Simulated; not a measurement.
Single-point calculation of Mo

The run: single-point calculation of Mo (P4/nmm, 2 atoms in the cell). Method and program: DFT PBE, scalar-relativistic, plane waves, PAW, no spin polarisation.

The structure derives from an entry of the Crystallography Open Database. It belongs to a series of runs on one base structure; here: mode 4 (160.3 1/cm) frozen in, largest displacement +0.188 A. Figures and captions count atoms from 1; the log counts them from 0 in places.

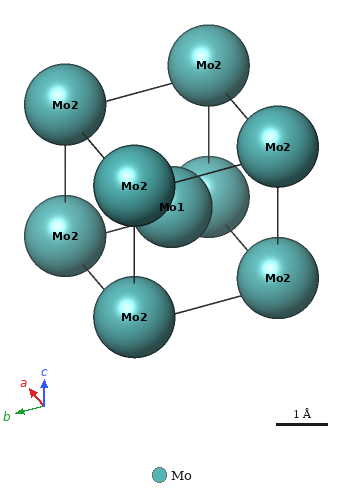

**Figure 1.** The input geometry (spheres-only view of the cell of the calculation, seen at an oblique angle; atoms are numbered from 1 in the order of the input).

Input file
```yaml
crystal:
  lattice:
    - [0.0, -3.142, 0.0]
    - [-3.142, 0.0, 0.0]
    - [0.0, 0.0, -3.142]
  atoms:
    - { symbol: Mo, position: [0.5, 0.5, 0.440324634] }
    - { symbol: Mo, position: [0.0, 0.0, 0.059675366] }
basis:
  ecutwfc: 420
kpoints:
  mp_grid: { grid: [16, 16, 16] }
hamiltonian:
  xc: pbe
scf:
  occupations: { method: gaussian, width: 0.15 }
output:
  forces: true
  stress: true
  eigenvalues: true
  write_density: true
  write_potential: true
  elf: true
  volumetric_format: npy
```

Launch command:
```bash
dft run input.yaml --threads 2 --pin off --max-ram 5120MiB --backend cpu --events-out ev --progress --plain --runs-dir out
```

Log
```
Engine: dft, x86_64-unknown-linux-gnu
Pseudopotentials: kind: paw
Pseudopotential: Mo, paw, valence charge 14, recommended cutoff 420 eV (normal), Mo.paw
Functional definition: PBE
  parameter kappa = 0.804
  parameter beta = 0.06672455060314922
  exchange = pbe_x(kappa = kappa, mu = beta*pi^2/3)
  correlation = pbe_c(beta = beta)
Crystal: 2 atoms, lattice volume = 31.018 Å³
Basis set: ecut = 420 eV, 619 PW (Γ), exchange–correlation on 48×48×48 points (8 copies of the dense FFT grid, shifted against one another)
Bands: 18, of which v1, the nominal top of the filled ones, is band 14 counted from 1 (13 counted from 0)
Symmetry: 16 space group operations
Space group: P4/nmm (ITA 129), of the structure as read, at distance tolerance 3.1e-5 Å
k-points: 405 of 4096
Non-local potential: Mo, projectors of the file, l = 0: 3, l = 1: 2, l = 2: 2, l = 3: 1
PAW form: soft (Blöchl's): semilocal exchange-correlation on the pseudo side does not see the compensation charge
PAW one-centre angular grid: Mo, 590 points (default); XC on 64 Gauss nodes
Initial density: superposition of atomic densities (neutral atoms: chi_scale 0, normalization atom), corrected by the library's trained network
Initial wavefunctions: pseudopotential atomic-orbital guess
Functional: x = pbe(κ = 0.804, μ = 0.2195149727645171), c = pbe(β = 0.06672455060314922)
SCF iter   1: F=—  HF=-9911.516627 eV  |F-HF|=—  |Δ(HF+E_count)|=         —  Δρ=3.97e-3  dr2=1.80e-3  ethr=1.77e-3  ⟨swp⟩=5.1  Hψ=32613  notcnv=0
preconditioner: auto → none  [metal: Δε(μ)=0.007 eV  Ē_g=4.813 eV  σ=0.150 eV  W_gap=0.03  n_scr=6 (ndim 8)  ℏωp=23.1 eV  f_vac=0.000  D(μ)=1.29/eV (n_scr^D=6)  sad-step TF]
SCF iter   2: F=—  HF=-9911.516222 eV  |F-HF|=—  |Δ(HF+E_count)|=   4.05e-4  Δρ=2.19e-3  dr2=5.52e-4  ethr=6.43e-6  ⟨swp⟩=1.9  Hψ=13157  notcnv=0
SCF iter   3: F=—  HF=-9911.516285 eV  |F-HF|=—  |Δ(HF+E_count)|=   6.29e-5  Δρ=3.01e-4  dr2=1.97e-5  ethr=1.97e-6  ⟨swp⟩=2.4  Hψ=13006  notcnv=0
SCF iter   4: F=—  HF=-9911.516281 eV  |F-HF|=—  |Δ(HF+E_count)|=   3.95e-6  Δρ=7.11e-5  dr2=1.08e-6  ethr=7.05e-8  ⟨swp⟩=2.0  Hψ=12168  notcnv=0
iter 5 did not close the SCF: its close was put off for the readings that it lacked (scf_convergence_deferred on its scf_iter line)
SCF iter   5: F=-9911.516281 eV  HF=-9911.516281 eV  |F-HF|=1.68e-8  |Δ(HF+E_count)|=   2.30e-8  Δρ=1.80e-5  dr2=6.35e-8  ethr=3.87e-9  ⟨swp⟩=2.0  Hψ=9736  notcnv=0
SCF iter   6: F=-9911.516281 eV  HF=-9911.516281 eV  |F-HF|=8.96e-9  |Δ(HF+E_count)|=   4.70e-9  Δρ=5.57e-6  dr2=1.16e-8  ethr=2.27e-10  ⟨swp⟩=5.2  Hψ=42504  notcnv=0
SCF 1 converged in 6 iterations: F = -9911.516281 eV  dr2 = 1.16e-8
  greatest PAW one-centre occupation: 0.998 electrons in one spin orbital (limit 2), on the Mo atom at site 1 (counted from 0), in its partial waves of l = 0
```

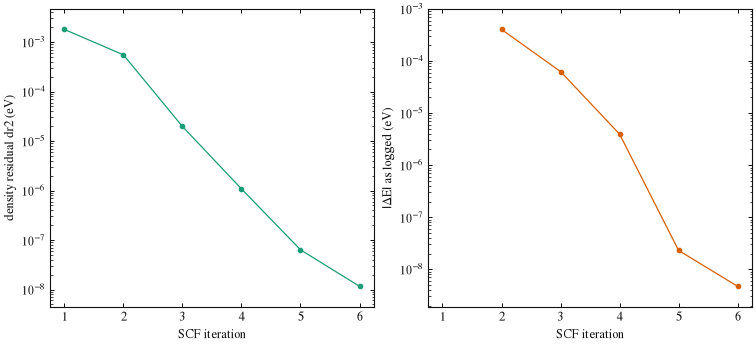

**Figure 2.** Convergence of the self-consistent field: density residual dr2 and size of the energy change against the SCF iteration. The residual falls at every step.

```
SCF converged after 6 iterations
Free energy (F): -9911.516281 eV
Harris-Foulkes:  -9911.516281 eV  (|F-HF|=8.96e-9)
Internal energy: -9911.501790 eV  (E = F + TS)
E sigma→0 (E₀):  -9911.509035 eV
Entropy (-TS):   -0.014491 eV (-7.246 meV/atom)
Fermi energy:    21.033335 eV
--- Per-component energies (eV) ---
  E_band       = -104.154926
  E_kinetic    = 886.781338
  E_local      = -1611.909144  (includes V_loc(G=0)·N_el)
  E_nonlocal   = 287.303929
  E_hartree    = 541.290148
  E_xc         = -368.235475
  E_vxc        = -459.727396  (∫ρ·V_xc dr)
  E_paw        = -6403.436207  (= ΣΔE_a)
  E_vpaw       = -289.181830  (= ΣTr[D̂ρ^β])
  E_aug_tail   = 0.000081  (compensation charges beyond the density's cutoff)
  E_ewald      = -3243.296459
  E_smearing   = -0.014491  (= −TS)
  E_closure    = 0.000000  (closes the sum)
  Σ components = -9911.516281   (vs F -9911.516281, Δ=0.00e0)
--- Forces (eV/Å), atoms counted from 1 ---
  atom   1  Mo     0.00000000     0.00000000    -2.98332155
  atom   2  Mo     0.00000000     0.00000000     2.98332155
  max |Σ_I F_I| component: 0.00e0 eV/Å
--- Stress (GPa, compression-positive) ---
       17.122477       0.000000       0.000000
        0.000000      17.122477       0.000000
        0.000000       0.000000      10.654997
  P = ⅓ Tr σ = 14.9667 GPa (149.667 kbar)
--- Band table (eV; the first three rows and the last of 405) ---
  k-point 0: bands = ["-39.9779", "-39.3560", "-14.3361", "-14.3361", "-14.0656", "-13.2604", "-13.0077", "-13.0077", "14.1348", "15.4116", "16.2333", "19.2613", "20.3878", "20.3878", "21.7436", "23.4772", "24.4484", "24.4484"]
  k-point 1: bands = ["-39.9743", "-39.3582", "-14.3295", "-14.3295", "-14.0684", "-13.2790", "-13.0134", "-13.0134", "14.2225", "15.4493", "16.3070", "19.2877", "20.3710", "20.3710", "21.7813", "23.3708", "24.2640", "24.2640"]
  k-point 2: bands = ["-39.9640", "-39.3645", "-14.3105", "-14.3105", "-14.0754", "-13.3324", "-13.0302", "-13.0302", "14.4795", "15.5608", "16.5186", "19.3652", "20.3273", "20.3273", "21.8925", "23.0697", "23.7979", "23.7979"]
  k-point 404: bands = ["-39.6043", "-39.6043", "-14.5542", "-14.5542", "-13.8984", "-13.8984", "-13.2538", "-13.2538", "18.1111", "18.1111", "18.8012", "18.8012", "19.4639", "19.4639", "23.6970", "23.6970", "23.7118", "23.7118"]
```

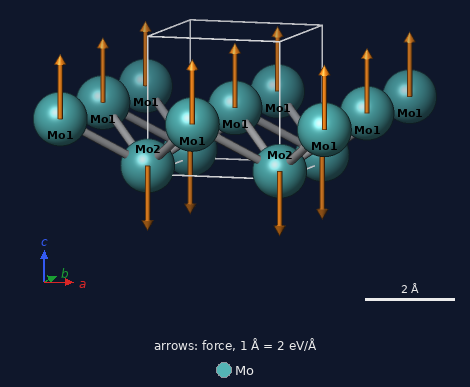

**Figure 3.** Forces on the atoms as orange arrows (ball-and-stick view of the cell of the calculation, seen slightly off an axis; bonded neighbours outside the cell are drawn too; atoms are numbered from 1 in the order of the input). The largest act on Mo1, Mo2 (2.98 eV/Å). The geometry is not a stationary point of this energy.

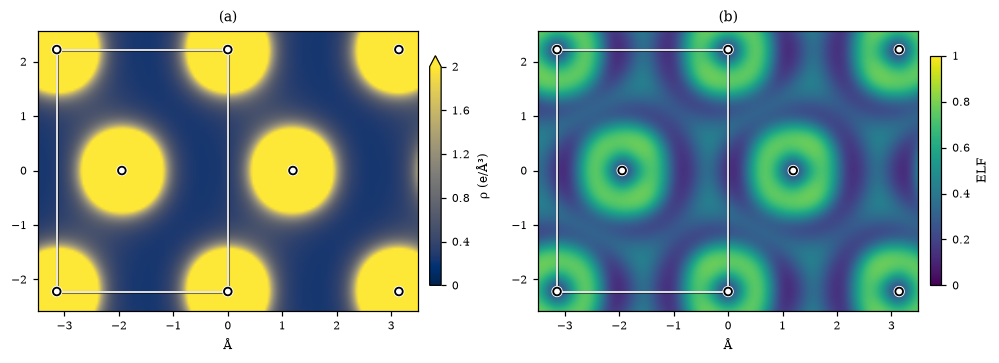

**Figure 4.** (a) valence charge density (pseudo); (b) electron localisation function on the (110) plane of the conventional cell. Circles mark the nuclei in the plane (Mo). The section cuts through Mo sites. Mo–Mo (2.52 Å): ρ is about 0.54 e/Å³ halfway; the ELF is about 0.30 at the midpoint (no shared electron pair). Away from the nuclei the density in this plane falls to 0.24 e/Å³ at its lowest. The strong features right at Mo lie inside the PAW spheres (semicore, d or f shells) and say nothing about bonding. In a PAW calculation such maps are meaningful between the atoms, not at the nuclei.

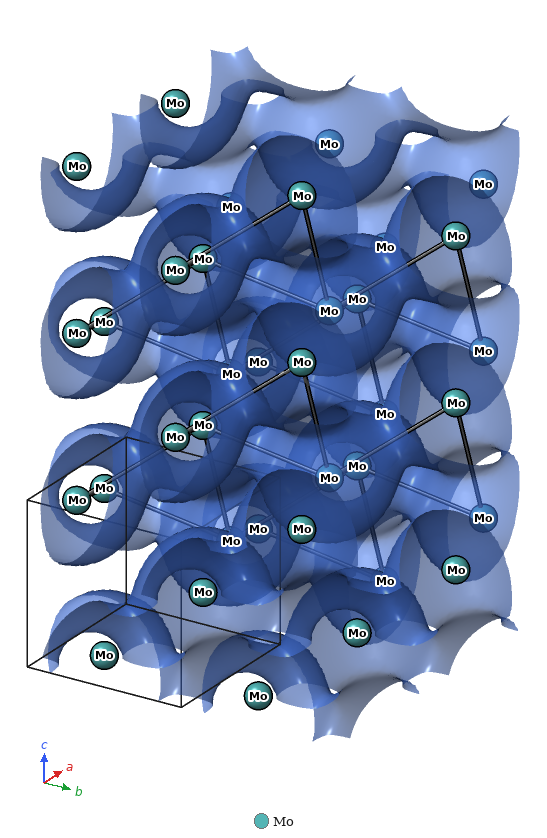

**Figure 5.** Isosurface of the valence electron density at 0.4 e/Å³ (blue), seen at an oblique angle. Sticks mark near contacts. The outline is the cell set on symmetry axes. At this value the density is joined into sheets; it holds about 85 % of the electrons treated as valence (semicore included). On the grid the lowest density along these lines, outside the cores, is 0.54 e/Å³ (Mo–Mo, 2.52 Å).

Summary

| quantity | value |
| --- | --- |
| outcome | converged |
| space group (tolerance 0.01 Å) | P4/nmm (129) |
| electrons treated | 28 |
| free energy | −9911.5163 eV |
| Fermi energy | 21.033 eV |
| gap on the k-point mesh | none (metallic) |
| pressure | 14.97 GPa |
| largest force (length of the vector) | 2.983 eV/Å |
| hardware | 2 threads of Intel Xeon @ 2.50GHz (Skylake/Cascade Lake), 192 GiB of memory available, shared host |
| wall time | 12 s (CPU time 23 s) |
| peak memory | 0.52 GiB |

Notes

The cell is under a pressure of 15.0 GPa at this level, so it is not at its volume of zero pressure.
